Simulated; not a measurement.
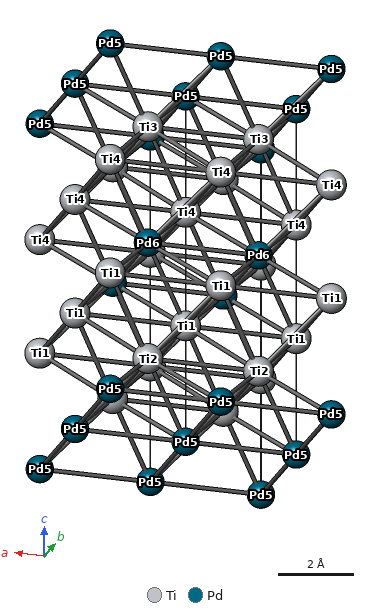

The starting point is crystalline Ti2Pd (set up in I4/mmm). The picture is a ball-and-stick view of the cell of the calculation, repeated 2 × 2 × 1 with one cell outlined, seen from a free direction.

The calculation used DFT PBE, scalar-relativistic, plane waves, PAW. Settings: plane-wave cutoff 420 eV; k-point mesh 12 × 12 × 4; occupations gaussian; smearing width 0.1 eV; no spin polarisation.

The variant: Uniaxial strain along a, +1.0 %, is applied. The b and c axes and the atoms are relaxed.

Input
```yaml
crystal:
  lattice:
    - [3.1533990596, 0.0, 0.0]
    - [0.0, 3.1143718435, 0.0]
    - [0.0, 0.0, 9.9464471405]
  atoms:
    - { symbol: Ti, position: [0.0, 0.0, 0.3355858692] }
    - { symbol: Ti, position: [0.5, 0.5, 0.1644141308] }
    - { symbol: Ti, position: [0.5, 0.5, 0.8355858692] }
    - { symbol: Ti, position: [0.0, 0.0, 0.6644141308] }
    - { symbol: Pd, position: [0.0, 0.0, 0.0] }
    - { symbol: Pd, position: [0.5, 0.5, 0.5] }
basis:
  ecutwfc: 420
kpoints:
  mp_grid: { grid: [12, 12, 4] }
hamiltonian:
  xc: pbe
scf:
  occupations: { method: gaussian, width: 0.1 }
output:
  forces: true
  stress: true
  eigenvalues: true
relax:
  adjacent_minimum: "off"
  f_tol: 0.008
  max_steps: 40
  cell: { stress_tol: 0.05, fix: [a, angles] }
```

Q: What is the effect?

A: The energy changes by less than 1 meV per atom. The pressure goes from 0.0 to −0.5 GPa. The principal stresses (compression positive) are −1.3 GPa along a and none across it. Both are metals. Cell: a 3.122 → 3.153 Å (+1.0 %), b 3.122 → 3.116 Å (−0.2 %), c 9.971 → 9.918 Å (−0.5 %). Volume +0.3 %. The atoms keep their places relative to the cell (all moves are under 0.005 Å). Among the bonded contacts that change: Ti–Ti 3.122 → 3.116 to 3.153 Å, Pd–Pd 3.122 → 3.116 to 3.153 Å, Ti–Ti 3.279 → 3.261 Å. The space group (tolerance 0.01 Å) goes from I4/mmm (No. 139) to Immm (No. 71).

Wall time of the runs with 6 atoms in the input, where recorded: PBE single point, 18 s; PBE cell relaxation, 2.5 min. They ran on one thread (processor not recorded). The times give a sense of scale, and aren't a controlled comparison. The program was a development build.
